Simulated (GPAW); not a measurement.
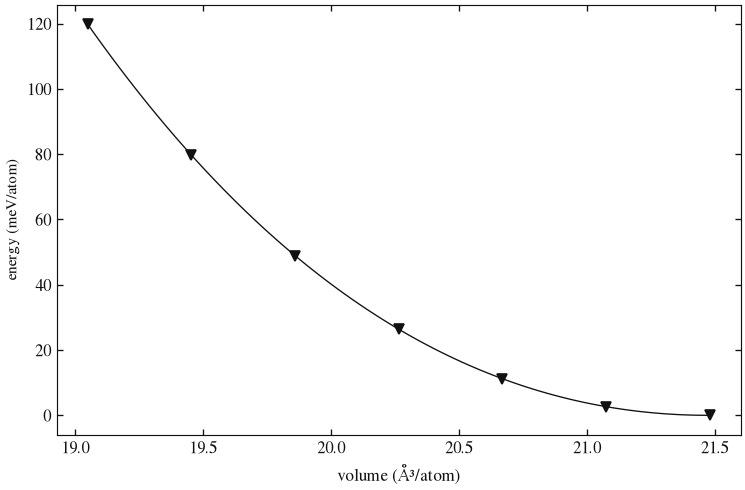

The picture above shows the energy against volume.

Method: PAW DFT in plane waves, on a grid or in atomic orbitals, no spin polarisation; energies at scaled volumes of the given cell, shape and fractions fixed, counted from the fit's minimum, third-order Birch-Murnaghan fit (GPAW 26.7.0). Level: PBE.

### For which of these solids was it computed?
A. ZnS, P6_3mc (No. 186)
B. AlN, P6_3mc (No. 186)
C. PtSe₂, P-3m1 (No. 164)

C, PtSe₂: energy from 0 meV/atom to 120 meV/atom, V0 21.48 Å³/atom, B0 111 GPa. The others give: AlN, energy from 0.20 meV/atom to 53.00 meV/atom, V0 10.72 Å³/atom, B0 194 GPa; ZnS, energy from 0.19 meV/atom to 42.33 meV/atom, V0 20.25 Å³/atom, B0 69.5 GPa.

For AlN, limits of the calculation: the atomic fractions, and in a volume scan the shape, are frozen while scaling, which makes layered, chain and framework solids too stiff.

For PtSe₂, limits of the calculation: the fit and the printed pressures may not fully agree, or the minimum may lie near the end of the range; spin-orbit coupling left out, heavy elements; the atomic fractions, and in a volume scan the shape, are frozen while scaling, which makes layered, chain and framework solids too stiff.

For ZnS, limits of the calculation: the atomic fractions, and in a volume scan the shape, are frozen while scaling, which makes layered, chain and framework solids too stiff.

Timing: 3 timed runs behind this (PBE equation of state; inputs of 3 to 4 atoms) needed 2.7 to 5.3 min of wall time each, on one thread of Arm Neoverse V1 or Arm Neoverse V2. The hosts were shared, so the times are rough.
